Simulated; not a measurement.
System: AlNi (space group Cmmm).

Computed with an electronic-structure code: plane-wave DFT, collinear spins; energies at scaled volumes of the given cell, shape and fractions fixed, counted from the fit's minimum, third-order Birch-Murnaghan fit. All runs: collinear spin.

- k mesh: 10×10×9
- occupations: Fermi–Dirac
- smearing width: 0.05 eV
- potentials: built-in PAW

Settings that differ: r2SCAN: density cutoff 2000 eV, wave cutoff 500 eV; LDA: density cutoff 1680 eV, wave cutoff 420 eV.

What does the calculation give for the pressure against volume, with one curve for each functional? The cases: r2SCAN; LDA.

The fitted equilibrium volumes, smallest first, are LDA 11.406, r2SCAN 11.785 Å³/atom. The fitted bulk moduli, smallest first, are r2SCAN 175.3, LDA 185.1 GPa. For r2SCAN, the pressure falls from 13.33 GPa at volume 11.03 Å³/atom to −8.45 GPa at 12.44 Å³/atom, and changes sign near 11.79 Å³/atom. For LDA, the pressure falls from 6.62 GPa at volume 11.03 Å³/atom to −13.29 GPa at 12.44 Å³/atom, and changes sign near 11.41 Å³/atom.

r2SCAN:
| volume (Å³/atom) | pressure (GPa) |
| --- | --- |
| 11.03 | 13.33 |
| 11.27 | 8.68 |
| 11.50 | 4.49 |
| 11.74 | 0.73 |
| 11.97 | −2.66 |
| 12.21 | −5.71 |
| 12.44 | −8.45 |

LDA:
| volume (Å³/atom) | pressure (GPa) |
| --- | --- |
| 11.03 | 6.62 |
| 11.27 | 2.33 |
| 11.50 | −1.52 |
| 11.74 | −4.97 |
| 11.97 | −8.06 |
| 12.21 | −10.82 |
| 12.44 | −13.29 |

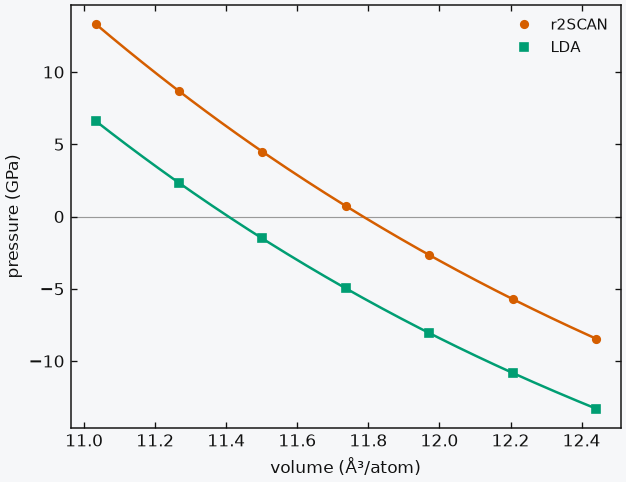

Note: state may lie high (r2SCAN); the atomic fractions, and in a volume scan the shape, are frozen while scaling, which makes layered, chain and framework solids too stiff.

Wall time of the runs with 2 atoms in the input: LDA single point (7 runs), 2.3 to 3.2 s each; r2SCAN single point (7 runs), 7.9 to 11 s each; LDA equation of state, 19 s; r2SCAN equation of state, 69 s. They ran on 2 threads of Intel Xeon 6975P-C (Granite Rapids). The times give a sense of scale, and aren't a controlled comparison. The hosts were shared, so the times are rough. The program was a development build.
